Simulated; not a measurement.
System: GaP.

Input file:

```
crystal:
  lattice:
    - [0.0, 2.72581249, 2.72581249]
    - [2.72581249, 0.0, 2.72581249]
    - [2.72581249, 2.72581249, 0.0]
  atoms:
    - { symbol: Ga, position: [0.0, 0.0, 0.0] }
    - { symbol: P, position: [0.75, 0.75, 0.75] }
basis:
  ecutwfc: 420
kpoints:
  mp_grid: { grid: [8, 8, 8] }
hamiltonian:
  xc: pbe
scf:
  occupations: { method: gaussian, width: 0.02 }
output:
  forces: true
  stress: true
  eigenvalues: true
  write_density: true
  write_potential: true
  elf: true
  volumetric_format: npy
relax:
  adjacent_minimum: "off"
  f_tol: 0.005
  max_steps: 80
  cell: { stress_tol: 0.05 }
```

Launched as:

```sh
dft run input.yaml --threads 8 --pin off --max-ram 20480MiB --backend cpu --events-out ev --progress --plain --runs-dir out
```

Below, planes, directions and counts refer to the conventional cell (a = 5.51 Å, b = 5.51 Å, c = 5.51 Å, α = 90.00°, β = 90.00°, γ = 90.00°).

The fields are those of the relaxed geometry.

Space group F-43m; a cell that goes back to a database of computed crystals (as listed there, or changed since), not necessarily the ambient phase.

The calculation used an electronic-structure code, DFT PBE, scalar-relativistic, plane waves, PAW.

Q: What will maps of the valence pseudo-density and electron localisation function show?

A: Ga–P (2.38 Å): ρ at the midpoint is about 0.53 e/Å³; the ELF peaks at about 0.90 in the valence shell of P, 0.9 Å from its nucleus, and is about 0.75 at the midpoint.

Q: Does the calculation give a band gap?

A: It is gapped, with a Kohn–Sham gap of 1.6 eV on the k-point mesh, an upper bound to the gap of this method.

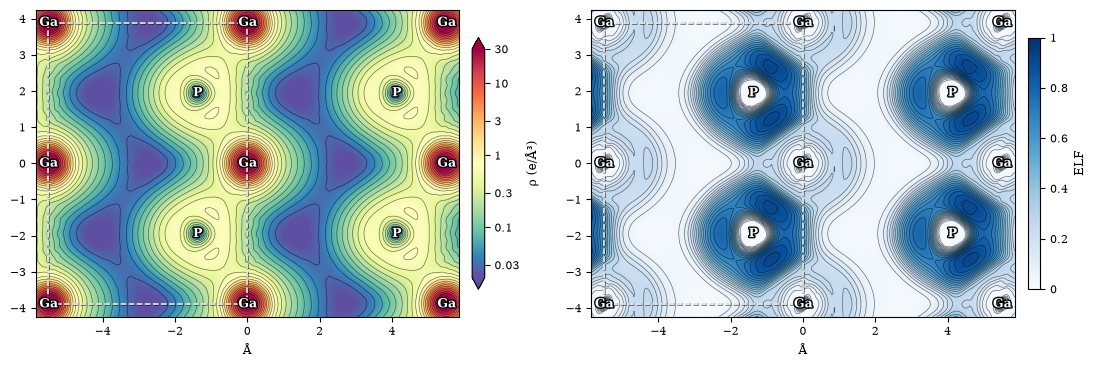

Computed valence pseudo-density and electron localisation function on the (110) plane of the conventional cell, in this order. 

In a PAW calculation such maps are meaningful between the atoms, not at the nuclei.

Cost: a run of the PBE cell relaxation behind this (2 atoms in its input) took 3.4 s of wall time on 8 threads of Intel Xeon at 2.7 GHz, with a peak memory of 0.41 GiB. The host was shared with other jobs. The program was a development build.
